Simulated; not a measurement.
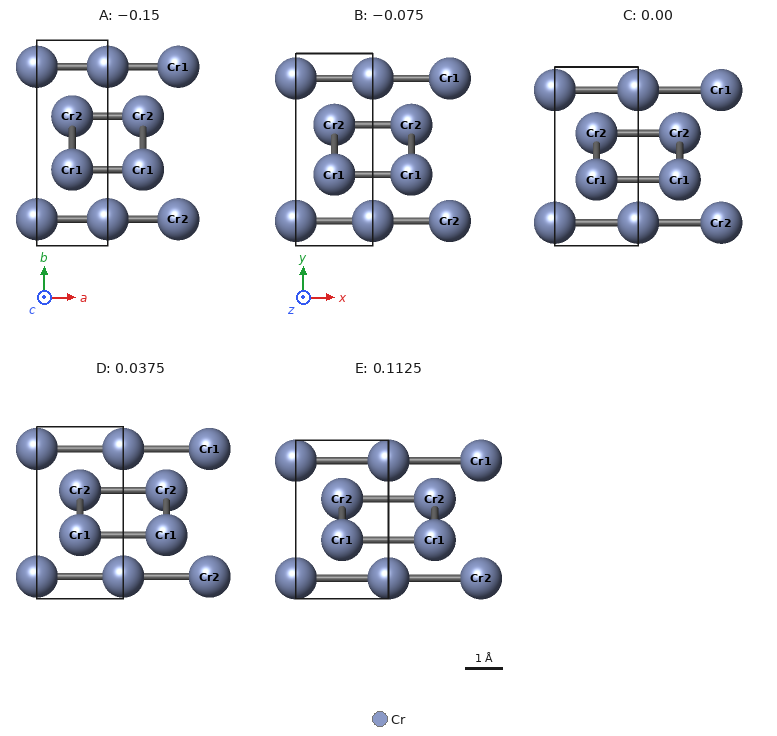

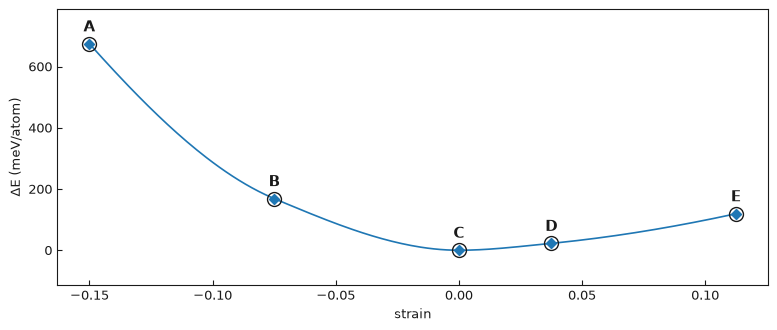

A scan of crystalline Cr (Cmcm): the cell is strained along x and oppositely along y, with the atoms kept at their fractional coordinates. x, y and z are the Cartesian axes of the input. The lettered frames are marked on the plot. The picture is a ball-and-stick view of the conventional cell (2 times the calculation's cell), repeated 2 × 1 × 1 with one cell outlined, seen along the c axis. Lengths and directions refer to the drawn axes.

These are results of DFT PBE, scalar-relativistic, plane waves, PAW, not measurements. Set-up: plane-wave cutoff 420 eV; k-point mesh 22 × 22 × 12; occupations gaussian; smearing width 0.15 eV; no spin polarisation. Energies (free energies at the smearing named) are counted from the cell as listed in its source, which wasn't relaxed.

Question: Describe the profile.

Answer: The lowest computed point lies at the strain 0.00 (0 meV/atom). At the ends of the scan the energy is 674 meV/atom (−0.15) and 119 meV/atom (0.1125). The unrelaxed reference is under a pressure of 7.6 GPa. The distortion keeps the space group Cmcm. At the strain −0.15 the cell of the drawing goes a 2.294 → 1.950 Å, b 4.934 → 5.674 Å.

Timing: 5 of the runs behind this (PBE single point; inputs of 2 atoms) needed 31 to 33 s of wall time each (median 31 s), on one thread (processor not recorded). The program was a development build.
